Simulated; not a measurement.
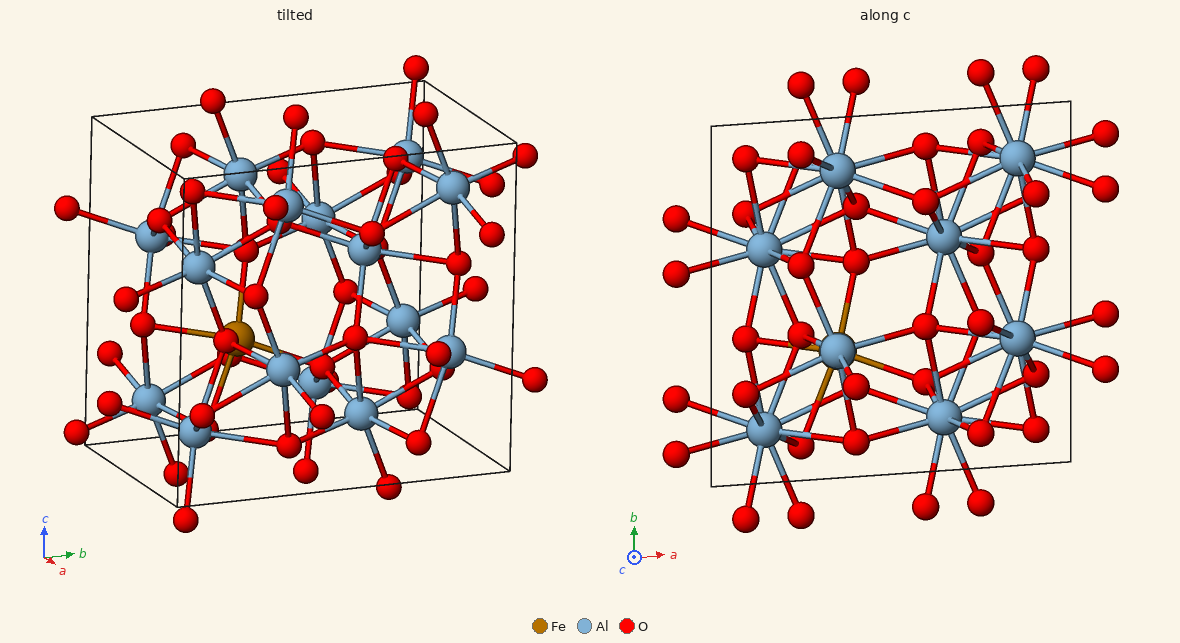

The image is a ball-and-stick drawing of a crystal, viewed slightly off an axis and along the c axis. Atoms at the boundary of the simulation cell (the box) are drawn once for each face, edge or corner they touch. A few atoms beyond the faces are included.

The box has a = 7.00 Å, b = 7.00 Å, c = 7.00 Å, α = 85.72°, β = 85.72°, γ = 85.72°.

Bonding distances used: Al–O up to 2.34 Å, Fe–O up to 2.57 Å (cut-off distances).

The composition is Al$_{15}$FeO$_{24}$.

Question: Give the crystal system and centring.

Answer: Rhombohedral (trigonal R) lattice; the crystal system is trigonal.

Question: What does the coordination shell of Al look like?

Answer: Six O in a distorted octahedral arrangement at about 1.9 to 2.0 Å. Some metal-metal contacts may not be counted.

Question: What does the coordination shell of Fe look like?

Answer: Each Fe has six O in a distorted octahedral arrangement at about 1.9 to 2.0 Å. Some metal-metal contacts may not be counted.

Question: Describe the connectivity.

Answer: The bonds build a three-dimensional framework.

Its origin is a structure as deposited in the Crystallography Open Database, repeated into a supercell with a point defect put in. Earlier steps of the study may have refined or changed the cell and positions. A calculation with the program used it as input.

At this level of theory the cell isn't at rest (compressed, at 7 GPa and force components up to 2.6 eV/Å), so its distances can differ from those at equilibrium, the more so the softer the solid.

Cost: the run behind this (40 atoms in its input) took 20 min (wall time) on one thread of Arm Neoverse V1, with a peak memory of 1.7 GiB. Command: `dft run input.yaml --threads 1 --pin off --max-ram 3072MiB --backend cpu --events-out ev --progress --plain --runs-dir out`. The host was shared with other jobs. The program was a development build.
